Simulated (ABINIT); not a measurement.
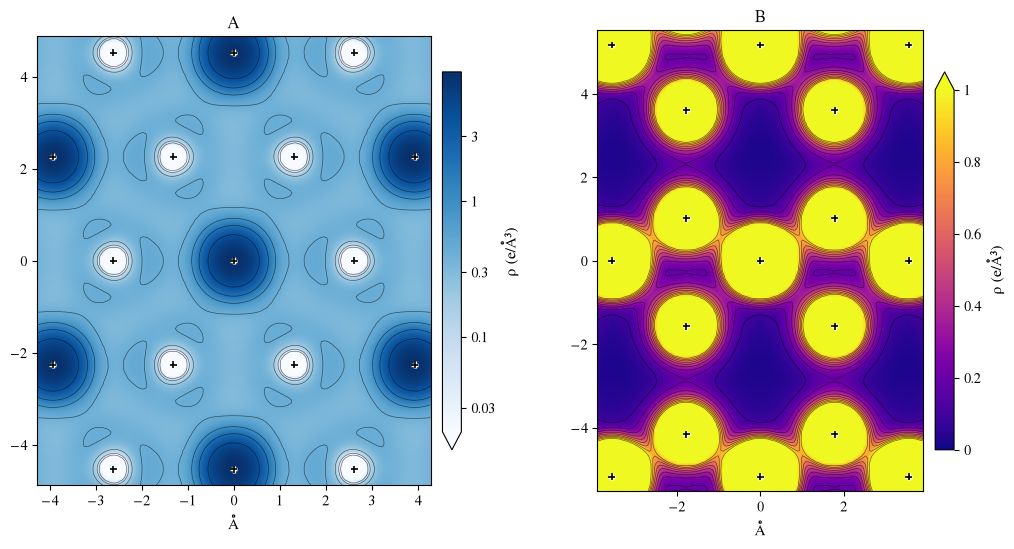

The valence charge density (pseudo) of 2 systems, each on a plane through atoms (crosses mark nuclei in the plane).

Computed with Kohn-Sham DFT of a periodic cell, PBEsol, JTH PAW PBE v2.0 (ABINIT).

System 1: HfO2, the (100) plane of the conventional cell. Space group P4₂/nmc; a cell that goes back to a database of computed crystals (as listed there, or changed since), not necessarily the ambient phase.

```
Hf O
1.0
     3.55802    0.00000    0.00000
     0.00000    3.55802    0.00000
     0.00000    0.00000    5.17186
Hf O
2 4
Cartesian
  0.0000 0.0000 0.0000
  1.7790 1.7790 2.5859
  0.0000 1.7790 1.0199
  1.7790 0.0000 1.5660
  1.7790 0.0000 4.1519
  0.0000 1.7790 3.6059
```

System 2: Si2Mo, the (11̄0) plane of the conventional cell. Space group I4/mmm; not relaxed (largest force 0.3 eV/Å); computed pressure about −2 GPa in this cell.

### Which map belongs to which system?

Panel A is system 2, Si2Mo: the plane holds Mo and Si. Si–Mo (2.62 Å): the density is about 0.4 e/Å³ at the midpoint. Panel B is system 1, HfO2: the plane holds Hf and O. Hf–O (2.05 Å): the density is about 0.87 e/Å³ at the midpoint.

Of two timed runs behind this (PBEsol single point; inputs of 3 to 6 atoms), the shorter took 1.7 min of wall time and the longer 1.9 min, on one thread of Arm Neoverse V1. Launch command: `abinit run.abi > log 2>&1`. The hosts were shared with other jobs.
